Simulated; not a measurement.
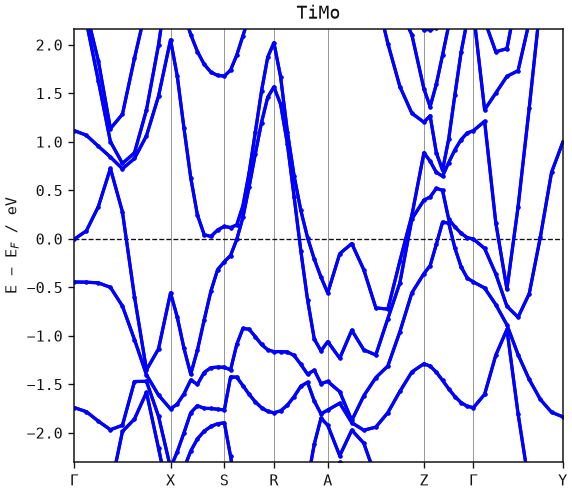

Band structure. Energies are counted from the Fermi level. The path runs straight from each named point to the next.

System: TiMo, space group Cmmm, 2 atoms in the primitive cell; a = 2.85 Å, b = 2.85 Å, c = 4.25 Å, α = 90.00°, β = 90.00°, γ = 111.95°.

Level of theory: PBEsol, all-electron LAPW, relativistic spinors, spin-orbit coupling, no magnetisation, 8×8×4 k mesh, Fermi-Dirac smearing of 0.05 eV.

Is there a gap at the Fermi level?

A metal: bands cross the Fermi level along this path.

The k mesh is coarse (spacing up to 0.37 Å⁻¹), so the values aren't converged. The cell is at −7 GPa in this functional. The cell comes from a database of computed structures, and whether it is the stable form of this composition wasn't checked. Bands are joined in order of energy, so crossings between the computed points show as kinks or gaps. In reduced coordinates of the cell that was run, X is (0.364, 0.364, 0), S is (0, 0.5, 0), R is (0, 0.5, 0.5), A is (0.364, 0.364, 0.5), Z is (0, 0, 0.5) and Y is (−0.5, 0.5, 0).

Time and hardware: the PBEsol band structure with spin-orbit coupling behind this (2 atoms in its input) needed 8 min of wall time on one thread of Intel Xeon at 2.5 GHz (Skylake/Cascade Lake), with a peak memory of 0.62 GiB. The host was shared, and the program was a development build.
